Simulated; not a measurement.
The coordinates of a crystal:

```cif
data_structure
_symmetry_space_group_name_H-M 'P 1'
_symmetry_Int_Tables_number 1
_cell_length_a 5.7553
_cell_length_b 5.7553
_cell_length_c 4.6541
_cell_angle_alpha 90.000
_cell_angle_beta 90.000
_cell_angle_gamma 120.000
_cell_volume 133.51
loop_
_atom_site_label
_atom_site_type_symbol
_atom_site_fract_x
_atom_site_fract_y
_atom_site_fract_z
_atom_site_occupancy
Ti1 Ti 0.83021 0.16979 0.25000 1
Ti2 Ti 0.66042 0.83021 0.75000 1
Ti3 Ti 0.83021 0.66042 0.25000 1
Ti4 Ti 0.16979 0.83021 0.75000 1
Ti5 Ti 0.33958 0.16979 0.25000 1
Ti6 Ti 0.16979 0.33958 0.75000 1
Al1 Al 0.33333 0.66667 0.25000 1
Al2 Al 0.66667 0.33333 0.75000 1
```

### Characterise the structure given above.

It has the composition Ti₃Al. Space group: P6_3/mmc (No. 194). Lattice: primitive hexagonal. Counting shared atoms by their share gives 6 Ti, 2 Al, or 8 atoms. Each Ti atom is coordinated by eight Ti and four Al in an anticuboctahedral arrangement (2.82 to 2.93 Å to Ti, 2.84 to 2.88 Å to Al). Al bonds to twelve Ti in an anticuboctahedral arrangement at 2.84 to 2.88 Å. The bonds build a three-dimensional framework.

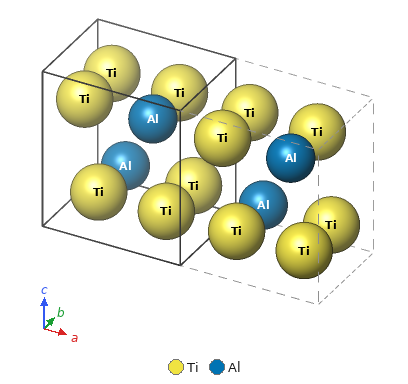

Crystal structure, spheres-only style, seen slightly off an axis. The picture spans 2×1×1 cells, one conventional unit cell being drawn with solid lines.

Origin of the cell: a structure as deposited in the Crystallography Open Database. Earlier steps of the study, as a rule a relaxation of our own, may have changed the cell and positions, so they can lie some per cent off the listed ones. An electronic-structure calculation with the program was run on it.

Cost: a run of the PBE single point behind this (24 atoms in its input) took 9.1 s of wall time on 4 threads of Arm Neoverse V2, with a peak memory of 1.6 GiB. Launch command: `dft run input.yaml --threads 4 --pin off --max-ram 10240MiB --backend cpu --events-out ev --progress --plain --runs-dir out`. The host was shared, so the time is rough. The program was a development build.
